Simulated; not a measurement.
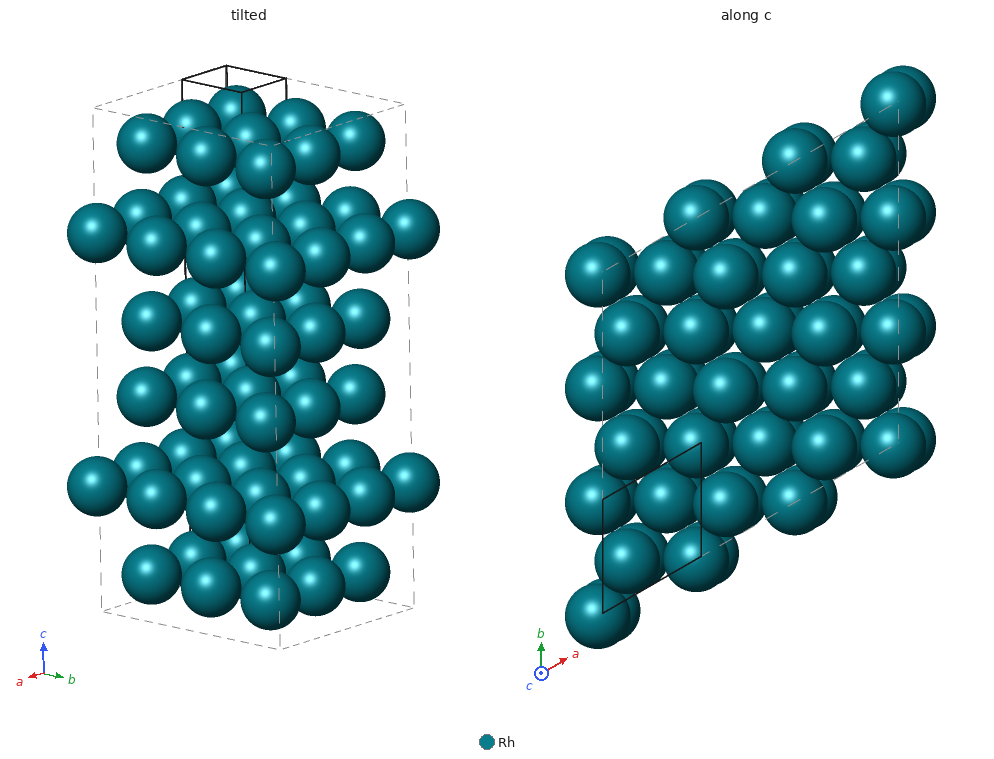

View slightly off an axis and along the c axis, drawn as a spheres-only model. The solid frame is a single conventional unit cell within a 3×3×1 block.

Rh, space group P-1 (No. 2), a = 2.69 Å, b = 2.69 Å, c = 13.19 Å, α = 88.83°, β = 87.66°, γ = 60.00°.

Run with DFT PBEsol, scalar-relativistic, plane waves, PAW and these settings: a basis cut at 420 eV, k-points about 0.13 Å⁻¹ apart, Gaussian smearing of 0.15 eV, no spin polarisation.

What is the band gap, if any?

Answer. No gap: in this calculation bands cross the Fermi level.

What pressure does the calculation give for this cell?

Answer. The computed pressure is -3.7 GPa (stretched: it would shrink). The stress isn't hydrostatic: its largest component is 7.4 GPa in size.

The cell started as a structure as deposited in the Crystallography Open Database. The cell was then strained or its atoms displaced on purpose. It went into a calculation with the program.

At this level of theory the run's own cell isn't at rest (forces up to 1.1 eV/Å), so its distances can differ from those at equilibrium, the more so the softer the solid.

The PBEsol single point behind this (6 atoms in its input) took 84 s of wall time on 2 threads of Intel Xeon Platinum 8175M (Skylake/Cascade Lake), with a peak memory of 2.5 GiB. Launch command: `dft run input.yaml --threads 2 --pin off --max-ram 5120MiB --backend cpu --events-out ev --progress --plain --runs-dir out`. The host was shared with other jobs. The program was a development build.
